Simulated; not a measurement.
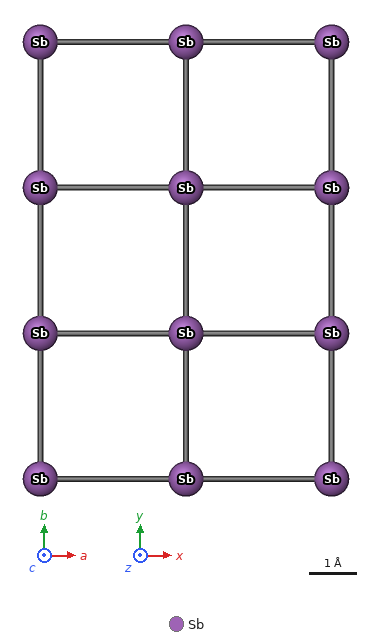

Energy scan for solid Sb (Pm-3m), in which the cell is strained along x alone, with the atoms kept at their fractional coordinates. x, y and z are the Cartesian axes of the input. The picture shows the reference cell. Style: ball-and-stick. Shown: the cell of the calculation, repeated 2 × 3 × 2 with one cell outlined, along the c axis.

Computed with DFT PBEsol, scalar-relativistic, plane waves, PAW. Set-up: plane-wave cutoff 420 eV; k-point mesh 16 × 16 × 16; occupations gaussian; smearing width 0.15 eV; no spin polarisation. Energies (free energies at the smearing named) are counted from the cell as listed in its source, which wasn't relaxed.

Input
```yaml
crystal:
  lattice:
    - [3.16, 0.0, 0.0]
    - [0.0, 3.16, 0.0]
    - [0.0, 0.0, 3.16]
  atoms:
    - { symbol: Sb, position: [0.0, 0.0, 0.0] }
basis:
  ecutwfc: 420
kpoints:
  mp_grid: { grid: [16, 16, 16] }
hamiltonian:
  xc: pbesol
scf:
  occupations: { method: gaussian, width: 0.15 }
output:
  forces: true
  stress: true
  eigenvalues: true
  write_density: true
  write_potential: true
  elf: true
  volumetric_format: npy
```

Launched with:
```bash
dft run input.yaml --threads 1 --pin off --max-ram 2560MiB --backend cpu --events-out ev --progress --plain --runs-dir out
```

### What energies does the calculation give (the strain: −0.0200, −0.0150, −0.0100, −0.0050, 0.0000, 0.0050, 0.0100, 0.0150, 0.0175, 0.0200)?

| strain | energy change (meV/atom) |
| --- | --- |
| −0.0200 | −15.4 |
| −0.0150 | −12.3 |
| −0.0100 | −8.7 |
| −0.0050 | −4.6 |
| 0.0000 | 0.0 |
| 0.0050 | 5.1 |
| 0.0100 | 10.5 |
| 0.0150 | 16.5 |
| 0.0175 | 19.6 |
| 0.0200 | 22.8 |

The lowest computed point lies at the strain −0.02 (−15.4 meV/atom). The energy is still falling at the end of the range, so the minimum along this coordinate lies there or beyond. The end points stand at −15.4 meV/atom (−0.02) and 22.8 meV/atom (0.02). The unrelaxed reference is under a pressure of −4.9 GPa, which tilts the curve. The distortion takes the space group from Pm-3m to P4/mmm. At the strain −0.02 the cell of the drawing goes a 3.160 → 3.097 Å.

As a plot:

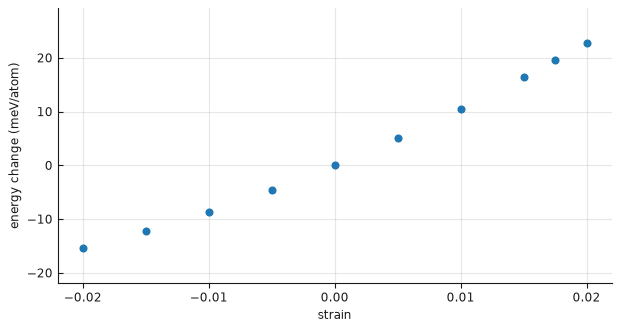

Time and hardware: 10 of the runs behind this (PBEsol single point) took 4.9 to 8.2 s of wall time each (median 7.8 s), on one thread of Arm Neoverse V1. The hosts were shared, so the times are rough. The program was a development build.
